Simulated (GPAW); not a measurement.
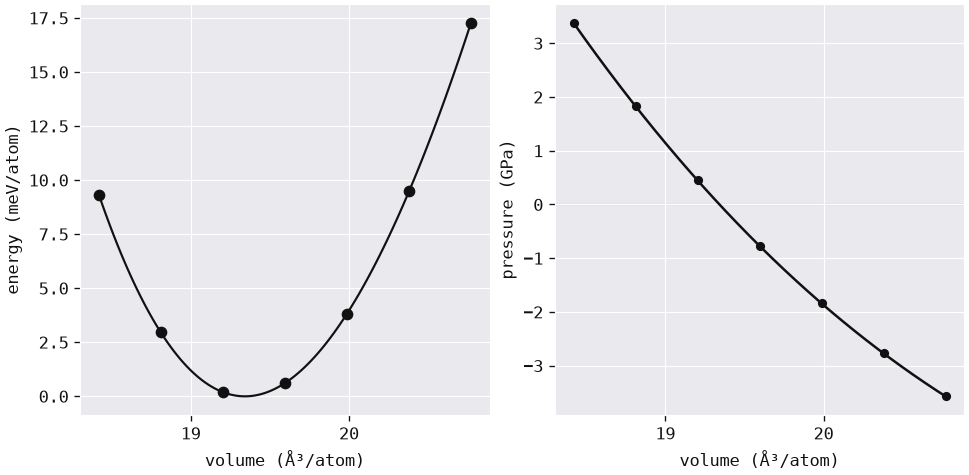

Energy and pressure against volume for Ga, space group Cmce (No. 64).

A third-order Birch–Murnaghan fit gives V0 = 19.34 Å³/atom, B0 = 61.1 GPa and B′ = 5.4. The energy is 9.30 meV/atom at volume 18.42 Å³/atom and 17.26 meV/atom at 20.77 Å³/atom; the lowest computed point is at volume 19.20 Å³/atom (0.19 meV/atom), and no other minimum shows. The pressure falls from 3.38 GPa at volume 18.42 Å³/atom to −3.57 GPa at 20.77 Å³/atom, and changes sign near 19.35 Å³/atom.

Calculation (GPAW 26.7.0): PAW DFT in plane waves, on a grid or in atomic orbitals, no spin polarisation; energies at scaled volumes of the given cell, shape and fractions fixed, counted from the fit's minimum, third-order Birch-Murnaghan fit. Level: PBEsol.

k mesh 7×7×6; occupations Fermi–Dirac; smearing width 0.05 eV; potentials PAW data sets made by gpaw setup for the functional; wave cutoff 600 eV; program settings basis pw.

Cell as given: a = 4.448 Å, b = 4.448 Å, c = 4.524 Å, α = 90.00°, β = 90.00°, γ = 118.89°; 4 atoms.

Caveats: the atomic fractions, and in a volume scan the shape, are frozen while scaling, which makes layered, chain and framework solids too stiff.

Time and hardware: the PBEsol equation of state behind this (4 atoms in its input) took 3.3 min on one thread of Intel Xeon 6975P-C (Granite Rapids). The host was shared, so the time is rough.
